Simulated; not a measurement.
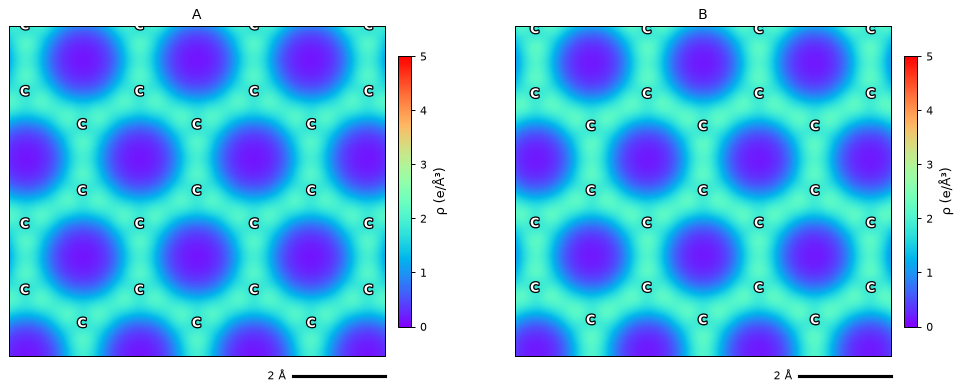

C. The valence pseudo-density of two cells that differ in size, on the (110) plane of each (indices in the axes of the calculation cell), at one length scale and on one colour scale: A has 9.3 Å³ an atom and B 8.7.

All numbers below come from an electronic-structure code, DFT, PBEsol, PAW with the program's default frozen-core files, scalar-relativistic.

Core electrons are frozen (PAW), and the valence fields are smoothed inside the atomic spheres.

The larger cell:

```cif
data_structure
_symmetry_space_group_name_H-M 'P 1'
_symmetry_Int_Tables_number 1
_cell_length_a 4.0443
_cell_length_b 3.6360
_cell_length_c 2.5042
_cell_angle_alpha 80.086
_cell_angle_beta 62.329
_cell_angle_gamma 37.586
_cell_volume 18.54
loop_
_atom_site_label
_atom_site_type_symbol
_atom_site_fract_x
_atom_site_fract_y
_atom_site_fract_z
_atom_site_occupancy
C1 C 0.16667 0.83333 0.16667 1
C2 C 0.83333 0.16667 0.83333 1
```

The smaller cell: a = 3.953 Å, b = 3.554 Å, c = 2.448 Å, α = 80.09°, β = 62.33°, γ = 37.59°.

Question: What changes from the larger cell to the smaller?

Answer: From the larger cell to the smaller, the shortest C–C contact goes from 1.45 to 1.41 Å, and the density at its midpoint from 1.9 to 2.1 e/Å³; the pressure goes from −14 to 4.4 GPa.

Timing: of two timed runs behind this (inputs of 2 atoms), the shorter took 12 s of wall time and the longer 13 s, on one thread of Arm Neoverse V2. Launch command: `dft run input.yaml --threads 1 --pin off --max-ram 3072MiB --backend cpu --events-out ev --progress --plain --runs-dir out`. The hosts were shared with other jobs. The program was a development build.
